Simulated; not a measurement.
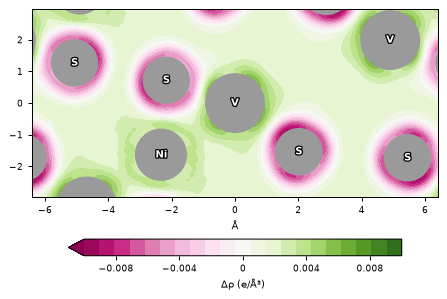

V2NiS4: difference of two self-consistent densities at the same geometry, ρ(PBEsol) − ρ(PBE), on the (010) plane of the conventional cell. Grey discs cover the cores, where the PAW densities can't be compared. Cores are masked to 0.9 Å (V), 0.8 Å (Ni) and 0.7 Å (S).

Space group C2/m; computed without spin polarisation. The cell comes from a database of computed structures, not from a measurement.

Both runs: unnamed code, scalar-relativistic, plane waves and PAW, same cutoff, k-points and PAW files (made with PBE).

```
CELL_PARAMETERS angstrom
12.14069 0.00000 0.00000
0.00000 3.23258 0.00000
-2.56208 0.00000 5.25251
ATOMIC_POSITIONS crystal
V 0.25819 0.00000 0.31055
V 0.75819 0.50000 0.31055
V 0.24181 0.50000 0.68945
V 0.74181 0.00000 0.68945
Ni 0.00000 0.00000 0.00000
Ni 0.50000 0.50000 0.00000
S 0.39169 0.50000 0.55229
S 0.89169 0.00000 0.55229
S 0.13744 0.50000 0.98146
S 0.63744 0.00000 0.98146
S 0.10831 0.00000 0.44771
S 0.60831 0.50000 0.44771
S 0.36256 0.00000 0.01854
S 0.86256 0.50000 0.01854
```

How does the change of level move the electrons?

Against PBE, and outside the masked cores, the largest gain lies at the edge of the masked cores of V and Ni, and the largest loss lies at the edge of the masked core of S.
- Bader charges are V +1.33, Ni +0.57 and S −0.81 e with PBE and V +1.30, Ni +0.53 and S −0.78 e with PBEsol.
- At this volume the pressure is 1 GPa with PBE and −5 GPa with PBEsol.

Timing: of two timed runs behind this (inputs of 7 atoms), the shorter needed 42 s of wall time and the longer 47 s, on 2 threads of AMD EPYC 7R43 (Zen 3). Launch command: `dft run input.yaml --threads 2 --pin off --max-ram 4096MiB --backend cpu --events-out ev --progress --plain --runs-dir out`. The hosts were shared, so the times are rough. The program was a development build.
